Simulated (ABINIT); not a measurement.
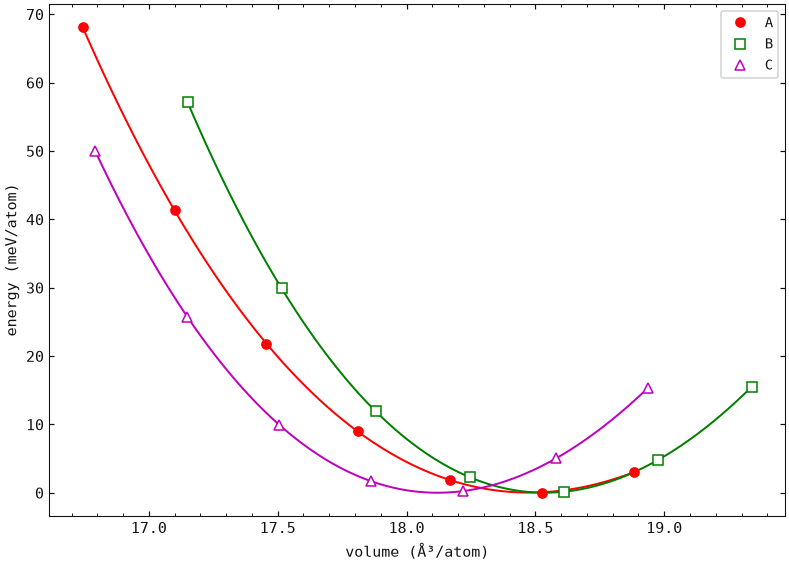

Plotted: energy against volume, with one curve for each compound, for MoS₂, Ti₂Sn and WS₂ (all in space group P6_3/mmc (No. 194)). The labels are replaced by letters.

Computed with ABINIT 10.8.3: plane-wave DFT, no spin polarisation; energies at scaled volumes of the given cell, shape and fractions fixed, counted from the fit's minimum, third-order Birch-Murnaghan fit. Level: PBE.

- occupations: Fermi–Dirac
- smearing width: 0.05 eV
- potentials: JTH PAW PBE v2.0

**Which letter stands for which compound?**

A: Ti2Sn; B: WS2; C: MoS2.

Limits of the calculation: pressures at fixed basis lie under the slope of the energies; the atomic fractions, and in a volume scan the shape, are frozen while scaling, which makes layered, chain and framework solids too stiff.

Run times: 3 timed runs behind this (PBE equation of state; inputs of 6 atoms) took 6.4 to 14 min of wall time each, on 1 to 4 threads or MPI ranks of various AMD EPYC and Arm Neoverse processors. The hosts were shared, so the times are rough.
